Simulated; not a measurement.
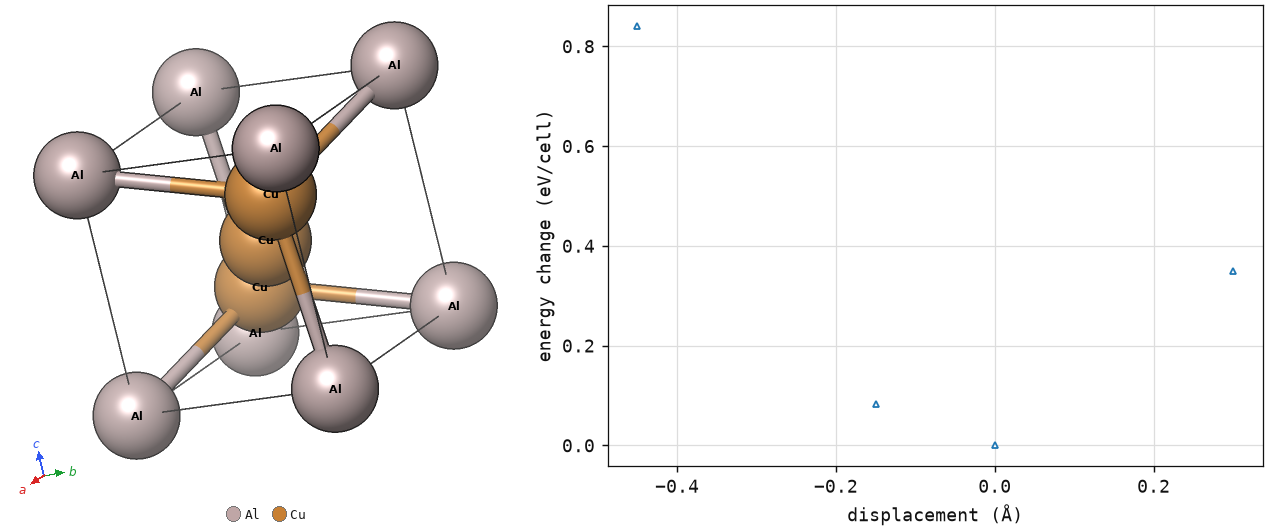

The picture above shows the energy change against displacement for AlCu₃, space group Fm-3m (No. 225). The cell is drawn beside the plot.

Starting cell:
```
CELL_PARAMETERS angstrom
0.00000 2.89067 2.89067
2.89067 0.00000 2.89067
2.89067 2.89067 0.00000
ATOMIC_POSITIONS crystal
Al 0.00000 0.00000 0.00000
Cu 0.50000 0.50000 0.50000
Cu 0.25000 0.25000 0.25000
Cu 0.75000 0.75000 0.75000
```

How it was computed, with an electronic-structure code: one atom of a crystal moved along a line, all else fixed, by plane-wave density functional theory with PAW datasets, free energies less that of the undisturbed cell; scalar-relativistic. Level: r2SCAN, no spin polarisation.

wave cutoff 500 eV; k mesh 14×14×14; occupations Gaussian; smearing width 0.15 eV; k shift (0, 0, 0) (mesh steps); start relaxed; moved atom 1; direction (0.7071, 0.7071, 0) (Cartesian unit vector).

Question: Is the starting structure at a minimum along this coordinate?

Answer: Yes: the energy rises on both sides of the starting structure, which is therefore a minimum along this path.

Timing: 4 of the runs behind this (r2SCAN single point; inputs of 4 atoms) needed 28 s to 2 min of wall time each, on 1 to 2 threads of Intel Xeon at 2.5 GHz (Skylake/Cascade Lake), where recorded. Some hosts were shared, so the times are rough. The program was a development build.
